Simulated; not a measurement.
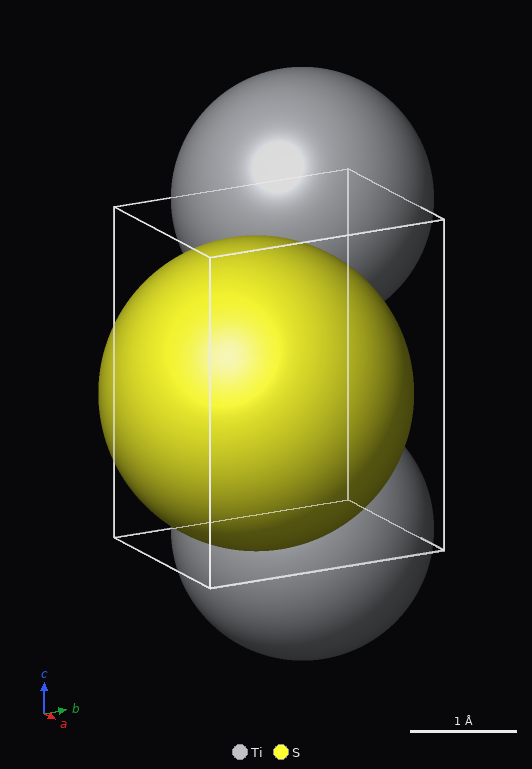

The image is a space-filling drawing of a crystal, viewed slightly off an axis. The conventional unit cell is outlined; an atom on or near a face, edge or corner is repeated at each equivalent position.

Lattice: a = 3.225 Å, b = 3.225 Å, c = 3.179 Å, α = 90.00°, β = 90.00°, γ = 120.00°.

> Read off the composition.

TiS. The cell holds 1 Ti, 1 S, counting shared atoms by their share.

> Which of the 230 space groups is it?

P-6m2 (No. 187), with Ti on 1c and S on 1f.

> Which textbook structure type do you recognise?

Tungsten carbide (WC) type.

The structure was taken from a structure listed in the Materials Project, with elements exchanged, so it need not be a known form of the compound. The geometry comes from a coarse first relaxation with DFT PBEsol, scalar-relativistic, plane waves, PAW.

Run time: the PBEsol cell relaxation behind this (2 atoms in its input) took 20 s on one thread (processor not recorded). Launch command: `dft run input.yaml --threads 1 --pin off --max-ram 1331MiB --backend cpu --events-out ev --progress --plain --runs-dir out`. The program was a development build.
